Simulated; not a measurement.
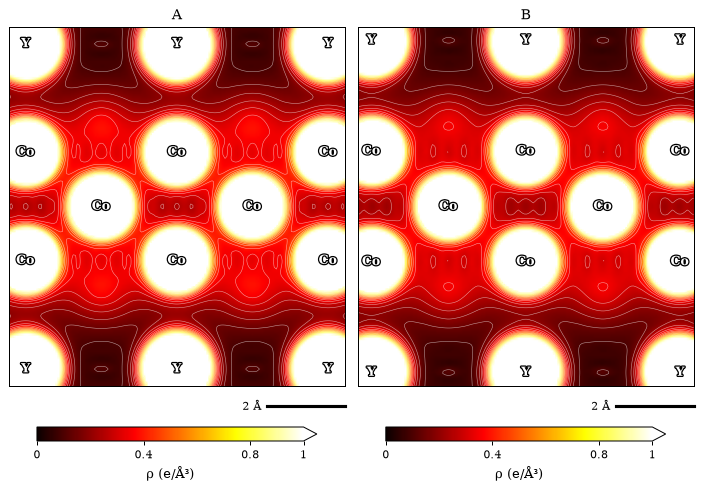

YCo5. The valence pseudo-density of two cells that differ in size, on the (110) plane of each (indices in the axes of the calculation cell), at one length scale and on one colour scale; one has 13.2 and the other 14.0 Å³ an atom.

Space group P6/mmm; spin-polarised.

All numbers below come from an electronic-structure code, DFT PBEsol, scalar-relativistic, plane waves, PAW.

The density is the valence pseudo-density of a PAW calculation; it isn't the true density close to the nuclei.

The larger cell:

```
Y Co
1.0
     4.94200    0.00000    0.00000
    -2.47100    4.27990    0.00000
     0.00000    0.00000    3.97600
Y Co
1 5
Direct
  0.00000 0.00000 0.00000
  0.33333 0.66667 0.00000
  0.66667 0.33333 0.00000
  0.50000 0.00000 0.50000
  0.50000 0.50000 0.50000
  0.00000 0.50000 0.50000
```

The smaller cell: a = 4.838 Å, b = 4.838 Å, c = 3.897 Å, α = 90.00°, β = 90.00°, γ = 120.00°.

Which is the denser cell? Describe the effect of the change.

Panel A is the smaller cell, by 6 % in volume. From the larger cell to the smaller, Y–Co goes from 2.85 to 2.79 Å, and the density at its midpoint from 0.2 to 0.22 e/Å³; Co–Co goes from 2.45 to 2.40 Å, and the density at its midpoint from 0.37 to 0.4 e/Å³; the pressure goes from −9 to 0.0 GPa.

Of two timed runs behind this (inputs of 6 atoms), the shorter needed 34 s of wall time and the longer 4.8 min, on 1 to 2 threads of Arm Neoverse V1 or Intel Xeon 6975P-C (Granite Rapids). Of these: PBEsol single point, 34 s on 2 threads. The hosts were shared with other jobs. The program was a development build.
